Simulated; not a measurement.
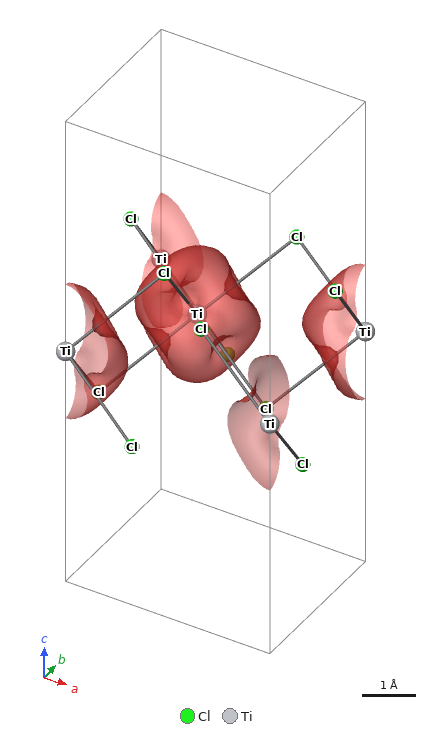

The picture shows: TiCl₃ (slab). Isosurfaces of the spin density (up minus down) at +0.03 (red) and −0.03 e/Å³ (blue), seen slightly off an axis. Sticks mark near contacts.

Changed on purpose from its base cell (biaxial strain -0.020, atoms relaxed); spin-polarised.

Level of theory: DFT PBE+D3(BJ), scalar-relativistic, plane waves, PAW.

The density is the valence pseudo-density of a PAW calculation; it isn't the true density close to the nuclei.

```
CELL_PARAMETERS angstrom
5.85088 0.00000 0.00000
-2.92544 5.06701 0.00000
0.00000 0.00000 31.61211
ATOMIC_POSITIONS crystal
Cl 0.66667 0.67220 0.45479
Cl 0.32780 0.99447 0.45479
Cl 0.00553 0.33333 0.45479
Ti 0.33333 0.66667 0.50000
Ti 0.00000 0.00000 0.50000
Cl 0.66667 0.99447 0.54521
Cl 0.00553 0.67220 0.54521
Cl 0.32780 0.33333 0.54521
```

Q: Describe the spin distribution.

A: The largest spin moments sit on Ti: +0.7 μB (×2) in one cell of 8 atoms: parallel moments (a ferromagnetic arrangement) in this solution. The cell of the calculation (8 atoms) carries 2.0 μB of net spin moment. Only one sign reaches the isovalue.

The PBE+D3(BJ) relaxation behind this (8 atoms in its input) needed 57 s of wall time on 4 threads of Intel Xeon Platinum 8124M (Skylake/Cascade Lake), with a peak memory of 1.9 GiB. The host was shared with other jobs. The program was a development build.
